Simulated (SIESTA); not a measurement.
System: La₂O₃, space group P321 (No. 150).

The given structure:
```cif
data_structure
_symmetry_space_group_name_H-M 'P 1'
_symmetry_Int_Tables_number 1
_cell_length_a 6.3703
_cell_length_b 6.3703
_cell_length_c 3.2899
_cell_angle_alpha 90.000
_cell_angle_beta 90.000
_cell_angle_gamma 120.000
_cell_volume 115.62
loop_
_atom_site_label
_atom_site_type_symbol
_atom_site_fract_x
_atom_site_fract_y
_atom_site_fract_z
_atom_site_occupancy
La1 La 0.66667 0.33333 0.49810 1
La2 La 0.33333 0.66667 0.50190 1
O1 O 0.50461 0.00000 0.00000 1
O2 O 0.00000 0.50461 0.00000 1
O3 O 0.49539 0.49539 0.00000 1
```

How it was computed, with SIESTA 5.4.2: DFT in numerical atomic orbitals with pseudopotentials, no spin polarisation; energies at scaled volumes of the given cell, shape and fractions fixed, counted from the fit's minimum, third-order Birch-Murnaghan fit. Level: PBEsol.

- k mesh: 4×4×6
- occupations: Fermi–Dirac
- smearing width: 0.05 eV
- potentials: PseudoDojo 0.4 standard, converted to PSML, two zetas on semicore shells
- program settings: basis DZP, mesh cutoff 800 Ry

What does the calculation give for the energy and pressure against volume? The volume takes the values 21.74, 22.20, 22.66, 23.12, 23.59, 24.05, 24.51 Å³/atom.

A third-order Birch–Murnaghan fit gives V0 = 23.57 Å³/atom, B0 = 96.6 GPa and B′ = 4.5. The energy is 49.81 meV/atom at volume 21.74 Å³/atom and 10.61 meV/atom at 24.51 Å³/atom; the lowest computed point is at volume 23.59 Å³/atom (0.00 meV/atom), in a single well. The pressure falls from 9.36 GPa at volume 21.74 Å³/atom to −3.49 GPa at 24.51 Å³/atom, and changes sign near 23.57 Å³/atom.

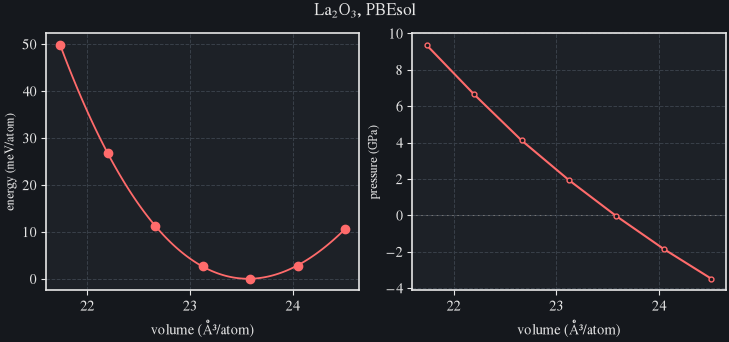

Note: mulliken charges mean little with such far-reaching orbitals; the atomic fractions, and in a volume scan the shape, are frozen while scaling, which makes layered, chain and framework solids too stiff.

The PBEsol equation of state behind this (5 atoms in its input) needed 19 min of wall time on one thread of AMD EPYC 7R43 (Zen 3). The host was shared, so the time is rough.
